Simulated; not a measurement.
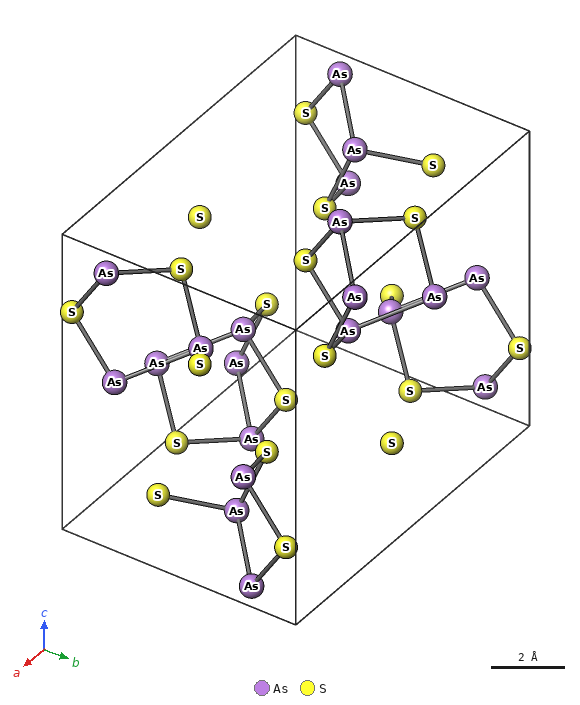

A ball-and-stick picture of a crystal structure, seen along [111]. The edges of the conventional unit cell are marked.

Unit-cell dimensions: a = 9.95 Å, b = 8.58 Å, c = 9.12 Å, α = 90.00°, β = 104.05°, γ = 90.00°.

Contacts drawn as bonds: As–As up to 2.76 Å, As–S up to 2.60 Å (cut-off distances).

The composition is AsS.

Question: To which lattice type does it belong?

Answer: Base-centred monoclinic.

Question: How many neighbours does As have, and of what kind?

Answer: Two S and one As in a trigonal pyramidal arrangement (about 2.3 Å to S, 2.6 Å to As).

Question: What are the neighbours of S?

Answer: Two As in a bent arrangement at about 2.3 Å.

Question: Does the bonding give isolated units, chains, sheets or a framework?

Answer: The bonds build separate As4S4 groups.

The cell started as a structure based on an entry of the Crystallography Open Database. Atoms and cell were optimised with the program, DFT PBE+D3(BJ), scalar-relativistic, plane waves, PAW.

Timing: the PBE+D3(BJ) cell relaxation behind this (16 atoms in its input) took 4.2 min of wall time on 4 threads of Arm Neoverse V2, with a peak memory of 1.6 GiB. The host was shared, so the time is rough. The program was a development build.
